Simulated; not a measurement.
## Geometry relaxation of Co4O5 (part 1 of 4)

- system: Co4O5 (slab, 9 atoms in the cell)
- method: DFT PBE, scalar-relativistic, plane waves, PAW, spin-polarised

The structure derives from an entry of the Crystallography Open Database. The input holds or restrains some coordinates. It belongs to a series of runs on one base structure; here: O put at a top O site. Figures and captions count atoms from 1; the log counts them from 0 in places.

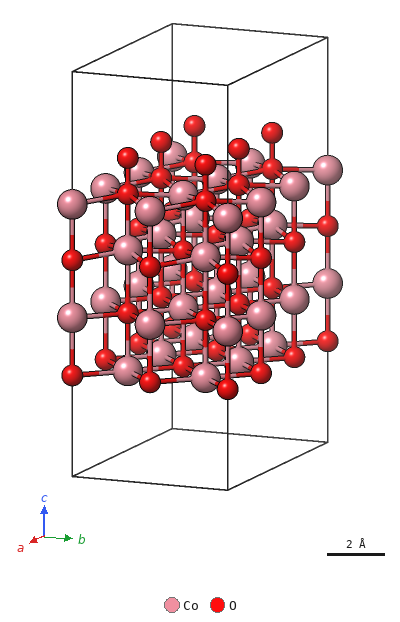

Fig. 1: The structure as given in the input (ball-and-stick view of the 3 × 2 repeat of the cell, with the vacuum cut short, seen slightly off an axis). An atom can appear more than once, as a periodic image.

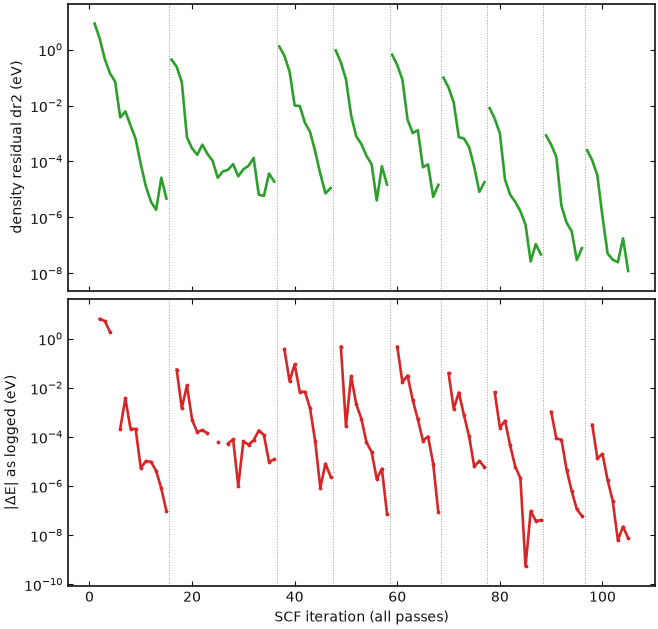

Fig. 2: Convergence of the self-consistent field: density residual dr2 and size of the energy change against the SCF iteration. The dotted lines part the SCF passes of the relaxation: geometry steps, rejected trials and re-solves on a re-selected basis. The 9 passes take 8 to 21 iterations each, 105 in all.

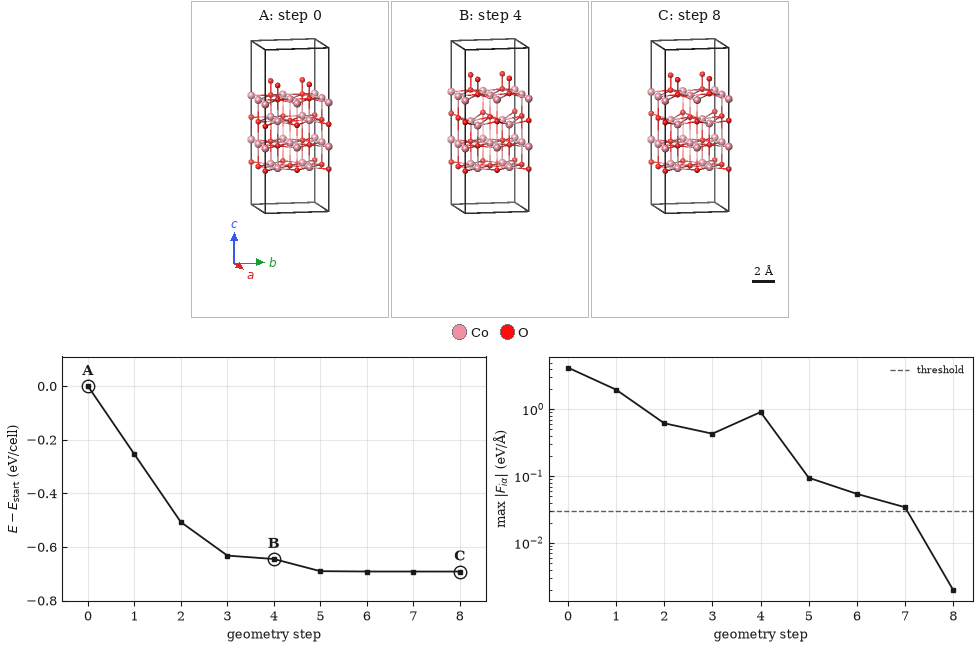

Fig. 3: Frames of the restrained relaxation (ball-and-stick view of the 2 × 2 repeat of the cell, with the vacuum cut short, seen slightly off an axis) above the curves, on which the letters mark them (the first geometry is step 0 here and step 1 in the log).

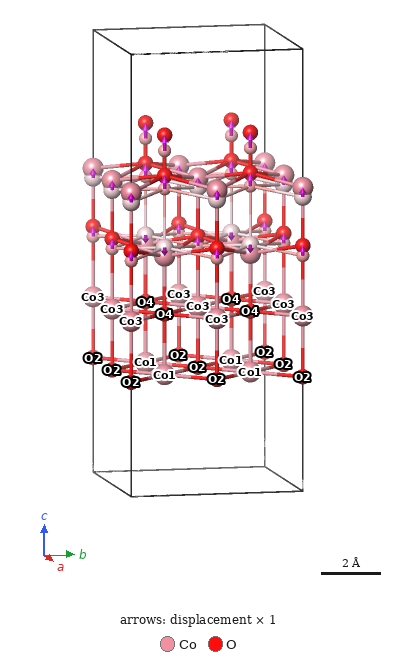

Fig. 4: Start (faint) and end (solid) with the displacements as pink arrows, at true length (ball-and-stick view of the 2 × 2 repeat of the cell, with the vacuum cut short, seen slightly off an axis). The energy falls by 0.691 eV per cell of the calculation in 8 geometry steps. The largest force component left free by the constraints goes from 4.2 to 0.002 eV/Å. O9 moves most: 0.54 Å. Largest moves by element: O 0.54 Å, Co 0.33 Å. The lattice vectors keep their values. Among the contacts that change: Co5–O8 2.041 → 2.794 Å, Co3–O6 2.095 → 2.438 Å, O4–Co5 2.298 → 2.003 Å, O8–O9 1.320 → 1.402 Å. Near contacts open: Co5–O8 (2.04 → 2.79 Å). Among the angles that change: O4–Co5–O6 84.6° → 101.5°, Co3–O6–Co5 95.4° → 78.5°, Co5–O6–Co7 84.6° → 101.5°. (Atoms are counted from 1 in the order of the input.)

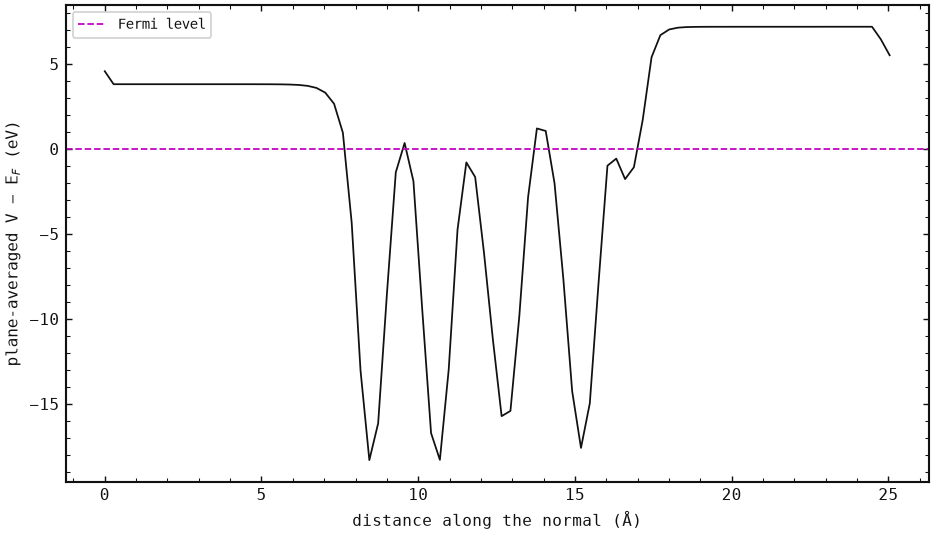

Fig. 5: Plane average of the electrostatic potential energy of an electron across the cell, from the Fermi level. The vacuum level lies 7.20 eV above the Fermi level on the upper side and 3.82 eV on the lower.

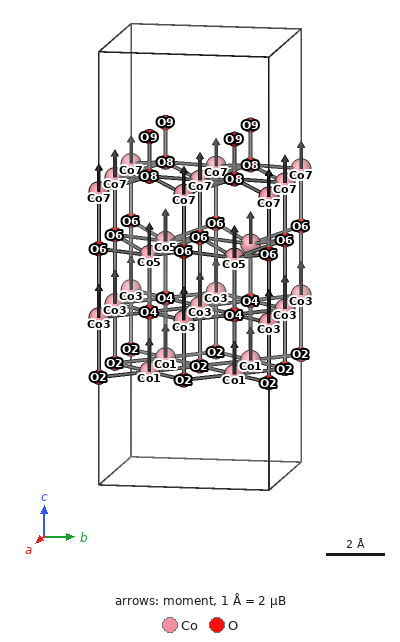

Fig. 6: Magnetic moments of the sites as black arrows (ball-and-stick view of the 2 × 2 repeat of the cell, with the vacuum cut short, seen slightly off an axis; atoms are numbered from 1 in the order of the input); small moments hardly show. The run is collinear, so the axis drawn is arbitrary. Site moments: Co3 (2.42 μB); Co1 (2.39 μB); Co5 (2.34 μB); Co7 (2.01 μB); O4 (0.30 μB); O2, O6 (0.29 μB); O9 (−0.22 μB). They are counted near the atoms and needn't add up to the moment of the cell.

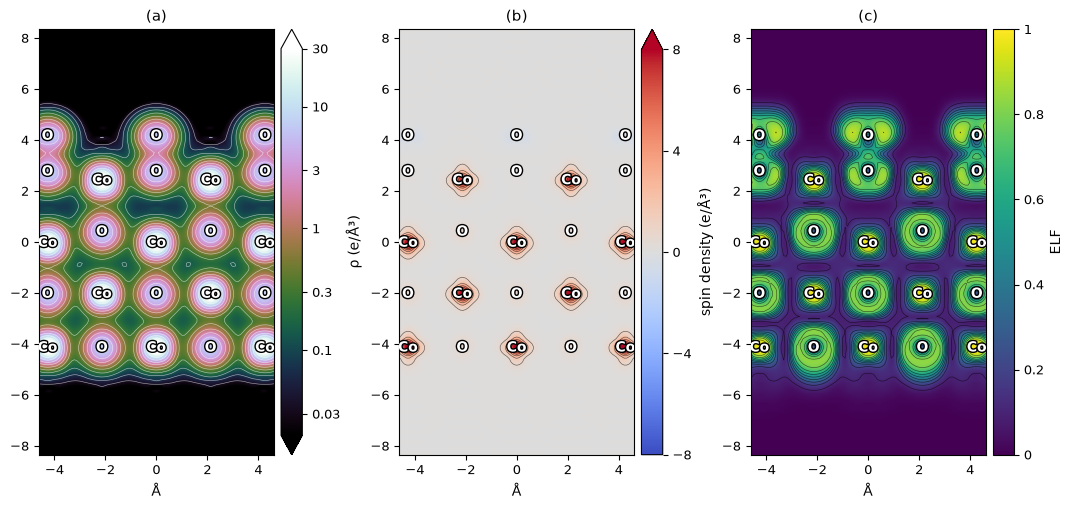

Fig. 7: (a) valence charge density (pseudo); (b) magnetisation density (up minus down); (c) electron localisation function on the (11̄0) plane of the calculation cell, a cut from vacuum to vacuum. Atoms in the plane: Co and O. Co–O (2.00 Å): the density is about 0.55 e/Å³ at the midpoint; the ELF is about 0.15 at the midpoint; a polar contact without a shared pair, in a metal. Co–O (2.11 Å): the density is about 0.4 e/Å³ at the midpoint; the ELF is about 0.10 at the midpoint; no shared pair; the contact is polar. Co–O (2.16 Å): ρ is about 0.39 e/Å³ halfway; the ELF is about 0.15 at the midpoint (a polar contact without a shared pair, in a metal). The density dies away to nearly zero in the vacuum. The strong features right at Co lie inside the PAW spheres (semicore, d or f shells) and say nothing about bonding. The cell of the calculation (9 atoms) carries 10.4 μB net. The fields are those of the smooth PAW valence density.

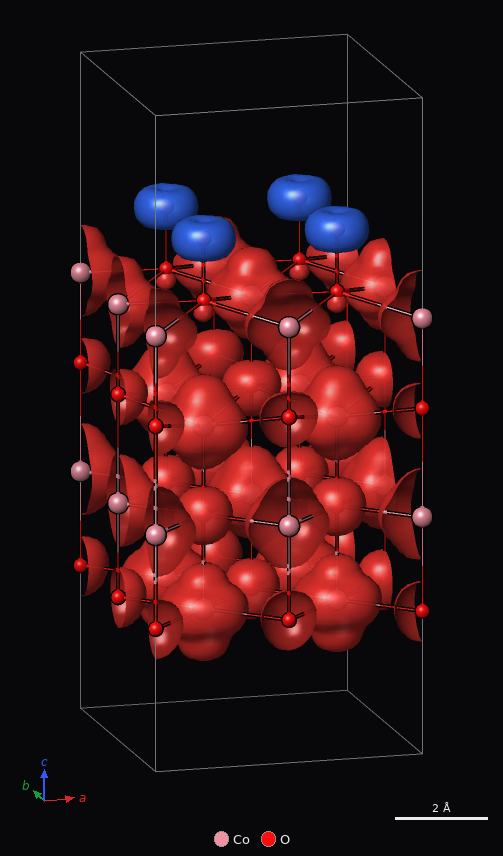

Fig. 8: Isosurfaces of the magnetisation density (up minus down) at +0.08 (red) and −0.08 e/Å³ (blue), seen slightly off an axis. Sticks mark near contacts. The cell of the calculation (9 atoms) carries 10.4 μB net.

The input and output of the run follow.

### Input file
```yaml
crystal:
  lattice:
    - [3.0160003058, 0.0, 0.0]
    - [0.0, 3.0160003058, 0.0]
    - [0.0, 0.0, 25.3217498647]
  atoms:
    - { symbol: Co, position: [0.5, 0.5, 0.3356798028], spin: 2.66 }
    - { symbol: O, position: [0.0, 0.0, 0.3356798028], spin: 0.32 }
    - { symbol: Co, position: [0.0, 0.0, 0.4188987732], spin: 2.8 }
    - { symbol: O, position: [0.5, 0.5, 0.4188987732], spin: 0.39 }
    - { symbol: Co, position: [0.5, 0.5, 0.5096396381], spin: 2.71 }
    - { symbol: O, position: [0.0, 0.0, 0.501635304], spin: 0.39 }
    - { symbol: Co, position: [0.0, 0.0, 0.5820084184], spin: 2.65 }
    - { symbol: O, position: [0.5, 0.5, 0.5902524725], spin: 0.35 }
    - { symbol: O, position: [0.5, 0.5, 0.6423815713], spin: 2.0 }
basis:
  ecutwfc: 420
kpoints:
  mp_grid: { grid: [10, 10, 1] }
hamiltonian:
  xc: pbe
scf:
  occupations: { method: gaussian, width: 0.1 }
output:
  forces: true
  eigenvalues: true
  populations: true
  write_density: true
  write_potential: true
  elf: true
  volumetric_format: npy
magnetization:
  spin_polarized: true
relax:
  adjacent_minimum: "off"
  f_tol: 0.03
  max_steps: 70
  constraints: [{ sites: [0, 1, 2, 3] }]
efield:
  axis: 3
  dipole_correction: true
  ramp_width: 0.04
```

Command:
```bash
dft run input.yaml --threads 2 --pin off --max-ram 5120MiB --backend cpu --events-out ev --progress --plain --runs-dir out
```

### Output
```
Engine: dft, x86_64-unknown-linux-gnu
Pseudopotentials: kind: paw
Pseudopotential: Co, paw, valence charge 17, recommended cutoff 420 eV (normal), Co.paw
Pseudopotential: O, paw, valence charge 6, recommended cutoff 420 eV (normal), O.paw
Functional definition: PBE
  parameter kappa = 0.804
  parameter beta = 0.06672455060314922
  exchange = pbe_x(kappa = kappa, mu = beta*pi^2/3)
  correlation = pbe_c(beta = beta)
Crystal: 9 atoms, lattice volume = 230.333 Å³
Basis set: ecut = 420 eV, 4421 PW (Γ), exchange–correlation on 48×48×360 points (8 copies of the dense FFT grid, shifted against one another)
Bands: 68, of which v1, the nominal top of the filled ones, is band 49 counted from 1 (48 counted from 0)
Symmetry: 8 space group operations
k-points: 21 of 100
Non-local potential: Co, projectors of the file, l = 0: 3, l = 1: 2, l = 2: 3, l = 3: 1
Non-local potential: O, projectors of the file, l = 0: 2, l = 1: 2, l = 2: 1
PAW form: soft (Blöchl's): semilocal exchange-correlation on the pseudo side does not see the compensation charge
PAW one-centre angular grid: Co, 590 points (default); XC on 64 Gauss nodes
PAW one-centre angular grid: O, 110 points (default); XC on 64 Gauss nodes
Initial density: superposition of atomic densities (neutral atoms: chi_scale 0, normalization atom)
Starting moments: Σ|m| = 14.27 μB on 9 of 9 sites
Initial wavefunctions: pseudopotential atomic-orbital guess
Functional: x = pbe(κ = 0.804, μ = 0.2195149727645171), c = pbe(β = 0.06672455060314922)
```

The PBE relaxation behind this (9 atoms in its input) took 5.6 min on 2 threads of Intel Xeon 6975P-C (Granite Rapids), with a peak memory of 0.91 GiB. The host was shared, and the program was a development build.
